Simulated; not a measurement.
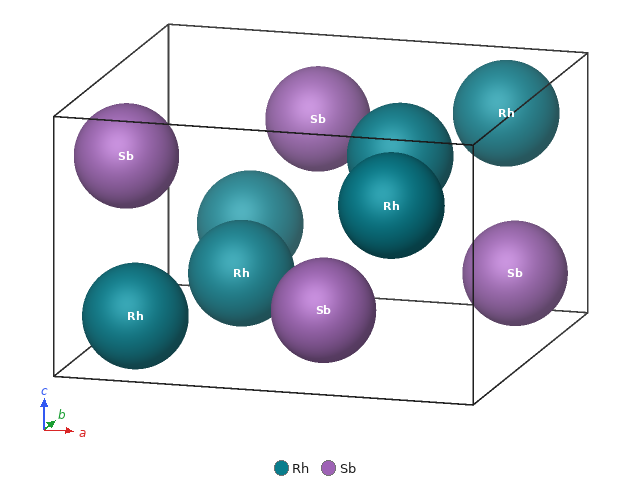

A spheres-only rendering, viewed slightly off an axis. The simulation cell is drawn as a box.

```
CELL_PARAMETERS angstrom
6.35231 0.00000 0.00000
0.00000 5.97015 0.00000
0.00000 0.00000 3.88782
ATOMIC_POSITIONS crystal
Rh 0.19200 0.01000 0.25000
Rh 0.80800 0.99000 0.75000
Rh 0.69200 0.49000 0.75000
Rh 0.30800 0.51000 0.25000
Sb 0.59000 0.19500 0.25000
Sb 0.41000 0.80500 0.75000
Sb 0.09000 0.30500 0.75000
Sb 0.91000 0.69500 0.25000
```

Computational set-up: DFT, PAW plane waves, PBE, plane waves to 420 eV, a 6×6×9 mesh of k-points, Fermi-Dirac smearing of 0.1 eV, no spin polarisation.

Q: What are the atomic charges by Bader's partition?

A: Sb +0.49 e; Rh -0.49 e.

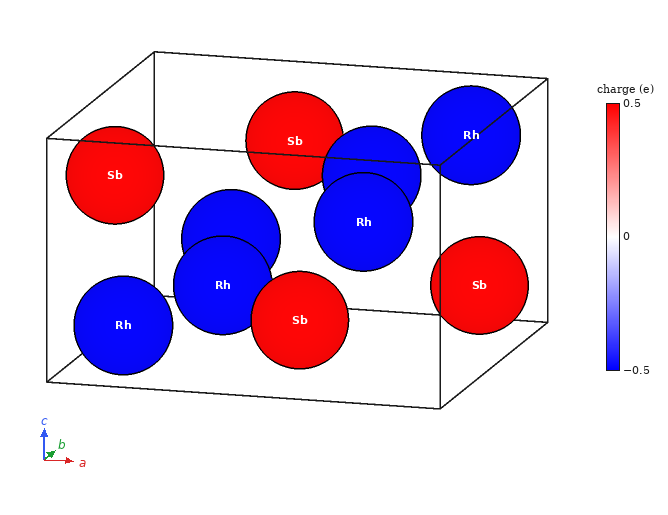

The atoms coloured by those charges.

What is drawn is a structure as deposited in the Crystallography Open Database, scaled to 100.9 % of the listed volume; it hasn't been relaxed. The program was used for an electronic-structure calculation on it.

At this level of theory the cell isn't at rest (compressed, at 5 GPa), so its distances can differ from those at equilibrium, the more so the softer the solid.

Run time: the run behind this (8 atoms in its input) took 2.3 min on one thread (processor not recorded). The program was a development build.
